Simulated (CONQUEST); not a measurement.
WSi2: single-point calculation at one volume of an equation of state

The run: single-point calculation at one volume of an equation of state of WSi2 (I4/mmm, 6 atoms in the cell). Method and program: Kohn-Sham DFT of a periodic cell, PBE, PseudoDojo NC PBE, no spin polarisation (CONQUEST 1.3).

The structure derives from an entry of the Crystallography Open Database. It belongs to a series of runs on one base structure; here: volume scaled by 0.96.

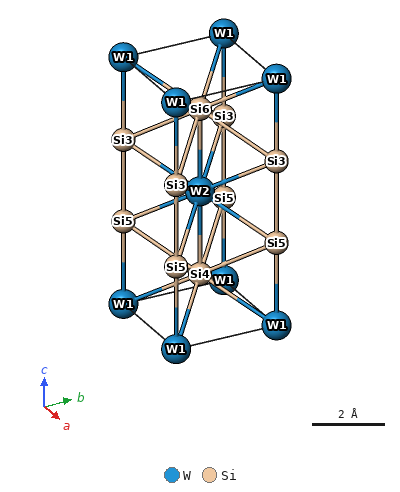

**Figure 1.** The structure as given in the input (ball-and-stick view of the cell of the calculation, seen at an oblique angle; atoms are numbered from 1 in the order of the input).

### Results in brief

| quantity | value |
| --- | --- |
| outcome | converged |
| space group (tolerance 0.01 Å) | I4/mmm (139) |
| electrons treated | 44 |
| free energy | −4589.1081 eV |
| Fermi energy | −6.412 eV |
| gap on the k-point mesh | none (metallic) |
| pressure | 17.59 GPa |
| largest force (length of the vector) | 0.181 eV/Å |
| hardware | 1 thread of Intel Xeon (Granite Rapids), 16 GiB of memory available, shared host |
| wall time | 1.8 min |
| peak memory | 1.1 GiB |

### Remarks

Spin–orbit coupling is left out, which matters for W. The cell is under a pressure of 17.6 GPa at this level, so it is not at its volume of zero pressure.

### Input
```
IO.Title Si2W
IO.Coordinates coords.dat
IO.FractionalAtomicCoords T
IO.Iprint 2
IO.Iprint_init 1
General.NumberOfSpecies 2
General.PseudopotentialType hamann
AtomMove.TypeOfRun static
AtomMove.FullStress T
Grid.PointsAlongX 32
Grid.PointsAlongY 32
Grid.PointsAlongZ 80
DM.SolutionMethod diagon
Diag.MPMesh T
Diag.GammaCentred T
Diag.MPMeshX 8
Diag.MPMeshY 8
Diag.MPMeshZ 4
Diag.kT 0.00183747
minE.SCTolerance 1e-6
SC.MaxIters 100
IO.AtomChargeOutput T
%block ChemicalSpeciesLabel
1 183.850 W
2 28.090 Si
%endblock
```

Run as:
```bash
OMP_NUM_THREADS=1 Conquest
```

### What the program printed
```
Simulation cell dimensions:     5.9911 a0 x     5.9911 a0 x    14.5964 a0

      Atomic coordinates (a0)
         Atom         X         Y         Z  Species
            1    0.0000    0.0000    0.0000        1
            2    2.9956    2.9956    7.2982        1
            3    0.0000    0.0000    9.7110        2
            4    2.9956    2.9956    2.4128        2
            5    0.0000    0.0000    4.8854        2
            6    2.9956    2.9956   12.1836        2

         Monkhorst-Pack mesh:   8 x   8 x   4 gamma-centred
        This calculation includes non-local pseudopotentials,
         with a maximum core radius of      7.96707561

    Job title: Si2W
    Job to be run: static calculation

    Ground state search:
      Support functions represented with PAO basis
      1:1 PAO to SF mapping
      Non-spin-polarised electrons
      Solving for the K matrix using diagonalisation
      Using Fermi-Dirac smearing

    Integration grid size:     32 x   32 x   80

    Integration grid spacing:  0.187 a0 x 0.187 a0 x 0.182 a0

    Number of species:  2
    --------------------------------------------------------
    |   #  mass (au)  Charge (e)  SF Rad (a0)  NSF  Label  |
    --------------------------------------------------------
    |   1    183.850      14.000        8.238   19  W      |
    |   2     28.090       4.000        7.489   13  Si     |
    --------------------------------------------------------
          SCF tolerance:                 0.00000100
          SCF iterations:               100

    The functional used will be GGA PBE96

           radial cut-off to be used is taken to be max PAO cut-off radius for this species:    7.967076

           greatest ang. mom. for making density from PAOs:  2

           radial cut-off to be used is taken to be max PAO cut-off radius for this species:    7.120431

           greatest ang. mom. for making density from PAOs:  2
    Minimum blocs/proc is     1280. Maximum blocs/proc is     1280
    set_atom_dens: In set_atomic_density, electrons :      44.000000000000
 matrix_size & matrix_size_padH =           90          90

    Screened ion int: energy:    -115.796394800053 Ha

    new_SC_potl: Starting.  Tolerance:  0.10000E-05

    PulayMixSC: Starting Pulay mixing, A_up =  0.500 A_dn =  0.500
    PulayMixSC: Spin non-polarised calculation.
          Harris-Foulkes Energy            :      -168.654413720841120 Ha
          GroundState Energy (E-(1/2)TS)   :      -168.654469606158472 Ha
          Free Energy (E-TS)               :      -168.654525491475852 Ha
          DFT Total Energy                 :      -168.644155668009006 Ha
          Total number of electrons        :        44.000000000001073
    PulayMixSC: Pulay iteration     1 residual:              0.19877E-02
          Harris-Foulkes Energy            :      -168.647630969601551 Ha
          GroundState Energy (E-(1/2)TS)   :      -168.647685973155291 Ha
          Free Energy (E-TS)               :      -168.647740976709002 Ha
          DFT Total Energy                 :      -168.646262620494525 Ha
          Total number of electrons        :        44.000010480940681
    PulayMixSC: Pulay iteration     2 residual:              0.91920E-03
          Harris-Foulkes Energy            :      -168.646539809390248 Ha
          GroundState Energy (E-(1/2)TS)   :      -168.646596329903730 Ha
          Free Energy (E-TS)               :      -168.646652850417212 Ha
          DFT Total Energy                 :      -168.646413857281914 Ha
          Total number of electrons        :        44.000019400296281
    PulayMixSC: Pulay iteration     3 residual:              0.13948E-03
          Harris-Foulkes Energy            :      -168.646539423151722 Ha
          GroundState Energy (E-(1/2)TS)   :      -168.646595500598238 Ha
          Free Energy (E-TS)               :      -168.646651578044782 Ha
          DFT Total Energy                 :      -168.646399088614089 Ha
          Total number of electrons        :        44.000021817833989
    PulayMixSC: Pulay iteration     4 residual:              0.91842E-04
          Harris-Foulkes Energy            :      -168.646501204070347 Ha
          GroundState Energy (E-(1/2)TS)   :      -168.646557469133029 Ha
          Free Energy (E-TS)               :      -168.646613734195711 Ha
          DFT Total Energy                 :      -168.646500214459309 Ha
          Total number of electrons        :        44.000021804133404
    PulayMixSC: Pulay iteration     5 residual:              0.15888E-04
          Harris-Foulkes Energy            :      -168.646500419338025 Ha
          GroundState Energy (E-(1/2)TS)   :      -168.646556641115694 Ha
          Free Energy (E-TS)               :      -168.646612862893335 Ha
          DFT Total Energy                 :      -168.646500417445964 Ha
          Total number of electrons        :        44.000022885695003
    PulayMixSC: Pulay iteration     6 residual:              0.12069E-05
          Harris-Foulkes Energy            :      -168.646499934962520 Ha
          GroundState Energy (E-(1/2)TS)   :      -168.646556162276880 Ha
          Free Energy (E-TS)               :      -168.646612389591269 Ha
          DFT Total Energy                 :      -168.646499934405682 Ha
          Total number of electrons        :        44.000022568911504
    PulayMixSC: Pulay iteration     7 residual:              0.49755E-06
    PulayMixSC: Reached SCF tolerance of  0.49755E-06 after      7 iterations
      | Number of electrons      =        44.000023
      |* band energy as 2Tr[K.H] =       -43.287893284546925 Ha
      |  screened ion-ion energy =      -115.796394800053207 Ha
      |  Ha correction           =         0.309868507125171 Ha
      |  XC correction           =        -9.872079548165011 Ha
      | GS Energy as E-(1/2)TS   =      -168.646556162276880 Ha
      | Free Energy as E-TS      =      -168.646612389591269 Ha
      |* Harris-Foulkes energy   =      -168.646499934962520 Ha
      |* DFT total energy        =      -168.646499934405682 Ha
      |  estimated accuracy      =        -0.000000000556838 Ha

    force: Forces on atoms (Ha/a0)
    force:  Atom   X              Y              Z
    force:     1   0.0000000000  -0.0000000000   0.0000000000
    force:     2  -0.0000000000   0.0000000000  -0.0000000000
    force:     3  -0.0000000000  -0.0000000000   0.0035246946
    force:     4   0.0000000000  -0.0000000000   0.0035246946
    force:     5   0.0000000000   0.0000000000  -0.0035246946
    force:     6   0.0000000000   0.0000000000  -0.0035246946

    force: Maximum force :        0.00352469(Ha/a0) on atom         5 in z direction
    force: Force Residual:        0.00287790 Ha/a0
    force: Total stress:        -17.02612224     0.00000000     0.00000000 GPa
                             0.00000000   -17.02612224     0.00000000
                             0.00000000     0.00000000   -18.72563852
    force: Average pressure:     17.59262766 GPa

    force: Finished force
    get_E_and_F: Change in energy during last step of electronic optimisation:  0.48438E-06

    BIBLIOGRAPHY: Please consider citing the following references in the conquest.bib file

    CONQUEST:         Bowler2002pt, Miyazaki2004, Nakata2020
    Basis:            Bowler2019
    DM:               Bowler:2006xr
    Pseudopotentials: Hamann2013, Bowler2019
    XC functional:    Perdew1996
```

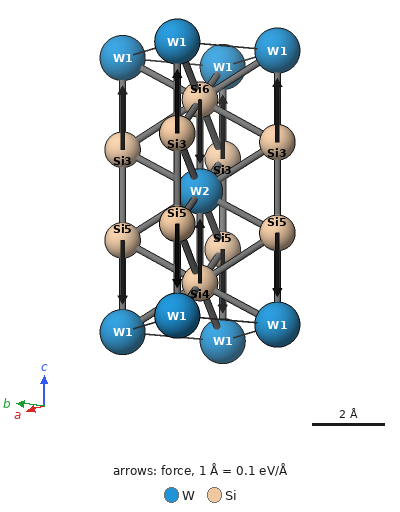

**Figure 2.** Forces on the atoms as black arrows (ball-and-stick view of the cell of the calculation, seen at an oblique angle; atoms are numbered from 1 in the order of the input). The largest act on all 4 Si atoms (0.18 eV/Å). The geometry is not a stationary point of this energy.
